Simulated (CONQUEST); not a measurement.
## Energy of PtTe along an even scaling of the cell

System: PtTe (P6₃/mmc, 8 atoms in the cell).
Method: Kohn-Sham DFT of a periodic cell, PBEsol, PseudoDojo NC PBEsol, no spin polarisation (CONQUEST 1.3).

The 7 runs differ only in the geometry, by an even scaling of the cell at fixed fractional positions. The structure derives from a Materials Project entry.

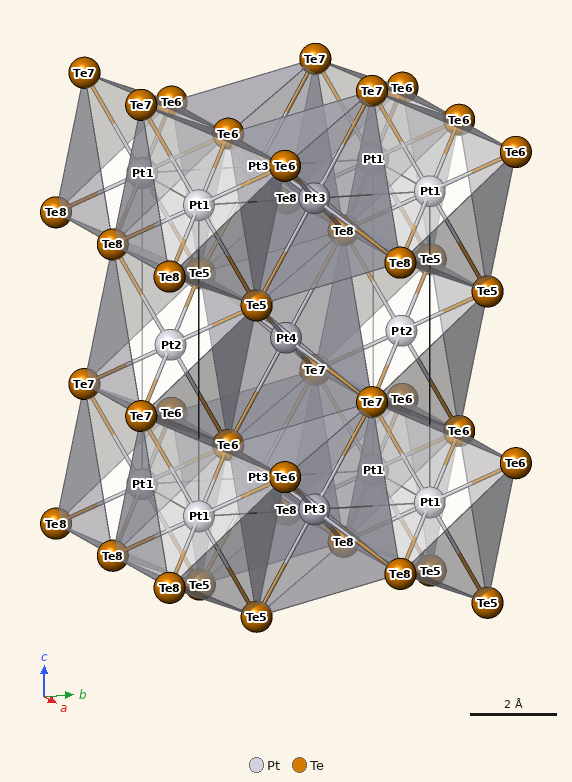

Figure 1. The structure of run 4 (polyhedral view of the cell of the calculation, seen slightly off an axis; polyhedra are completed across the faces of the cell; atoms are numbered from 1 in the order of the input).

**Input of run 4**
```
IO.Title TePt
IO.Coordinates coords.dat
IO.FractionalAtomicCoords T
IO.Iprint 2
IO.Iprint_init 1
General.NumberOfSpecies 2
General.PseudopotentialType hamann
AtomMove.TypeOfRun static
AtomMove.FullStress T
Grid.PointsAlongX 40
Grid.PointsAlongY 60
Grid.PointsAlongZ 72
DM.SolutionMethod diagon
Diag.MPMesh T
Diag.GammaCentred T
Diag.MPMeshX 6
Diag.MPMeshY 5
Diag.MPMeshZ 4
Diag.kT 0.00183747
minE.SCTolerance 1e-6
SC.MaxIters 100
IO.AtomChargeOutput T
%block ChemicalSpeciesLabel
1 195.080 Pt
2 127.600 Te
%endblock
```

Command:
```bash
OMP_NUM_THREADS=1 Conquest
```

Lattice vectors (Å) and fractional positions of run 4:
```
   4.262880    0.000000    0.000000
   0.000000    5.661771    0.000000
   0.000000    0.000000    7.383524
Pt  0.000000  0.000000  0.000000
Pt  0.500000  0.000000  0.500000
Pt  0.000000  0.500000  0.000000
Pt  0.500000  0.500000  0.500000
Te  0.000000  0.250000  0.666667
Te  0.500000  0.250000  0.166667
Te  0.000000  0.750000  0.333333
Te  0.500000  0.750000  0.833333
```

Run 2 has the same physical settings and fractional positions; its lattice vectors (Å) are:
```
   4.205266    0.000000    0.000000
   0.000000    5.585251    0.000000
   0.000000    0.000000    7.283735
```

**Results, with one run withheld**

```tsv
run	volume per atom (Å³)	free energy per atom, from the lowest run given (meV)	pressure (GPa)
1	20.939	17.23	6.36
2	21.385	?	?
3	21.830	0.00	−0.17
4	22.276	4.33	−2.67
5	22.721	15.27	−5.08
6	23.167	31.86	−6.91
7	23.612	53.68	−8.85
```

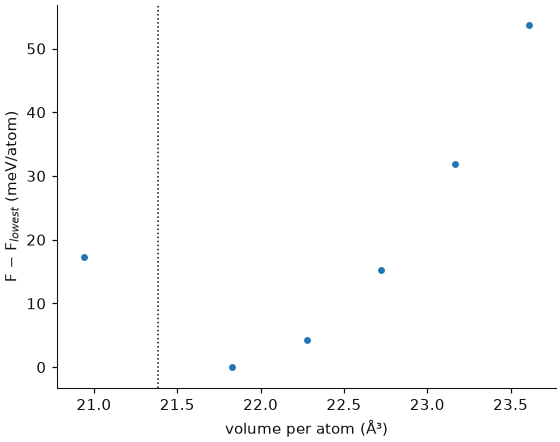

Figure 2. Free energy per atom of the runs given; the dotted line marks run 2.

What should run 2 give?

A cubic polynomial in V^(−2/3) (the Birch–Murnaghan form), fitted to the 6 runs given, misses them by at most 0.13 meV per atom. With x = V^(−2/3) − 0.12586 Å⁻², it reads F = 6.5692 − 5719.8 x + 1.2271e+06 x² + 1.4441e+07 x³ (meV per atom). At run 2 it gives 3.95 meV per atom, and the run itself gives 4.32. The slope of the fit gives a pressure −dF/dV of 2.99 GPa there, and the run prints 3.16 GPa. The two needn't agree exactly: the fit is approximate, and the printed stress carries an error of its own. The fit has its minimum at 21.811 Å³ per atom, where V d²F/dV² gives 142 GPa. Cell shape and fractional positions are held, so this is the stiffness under even scaling; the relaxed bulk modulus wasn't computed.

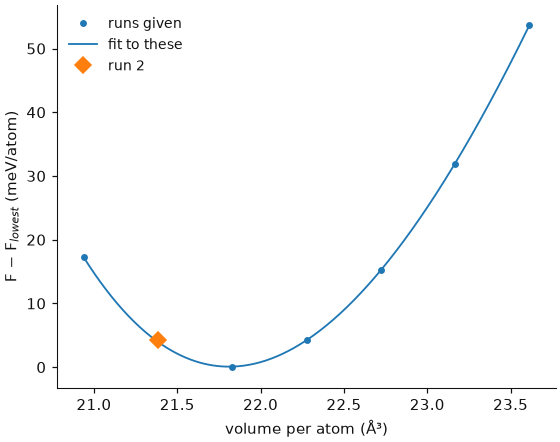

Figure 3. The fit and the withheld run.

**Some lines of the output (run 2)**
```
[...]
          DFT Total Energy                 :      -940.859611711903881 Ha
          Free Energy (E-TS)               :      -940.905924204180224 Ha
          DFT Total Energy                 :      -940.871995999037836 Ha
          Free Energy (E-TS)               :      -940.900864649522873 Ha
          DFT Total Energy                 :      -940.882503902002327 Ha
          Free Energy (E-TS)               :      -940.896422067745902 Ha
          DFT Total Energy                 :      -940.894717722833548 Ha
          Free Energy (E-TS)               :      -940.896380970595260 Ha
          DFT Total Energy                 :      -940.894756491845101 Ha
          Free Energy (E-TS)               :      -940.896380469980727 Ha
          DFT Total Energy                 :      -940.894757125246542 Ha
      | Free Energy as E-TS      =      -940.896380469980727 Ha
      |* DFT total energy        =      -940.894757125246542 Ha
    force: Average pressure:      3.15587988 GPa
```

Notes: Spin–orbit coupling is left out, which matters for Pt. With a small basis of atomic orbitals these values can differ much from converged plane-wave results.

Cost: 7 timed runs behind this (PBEsol equation of state) took 2.1 to 2.3 min of wall time each (median 2.2 min), on one thread of AMD EPYC 7R43 (Zen 3). The hosts were shared with other jobs, which can slow a run.
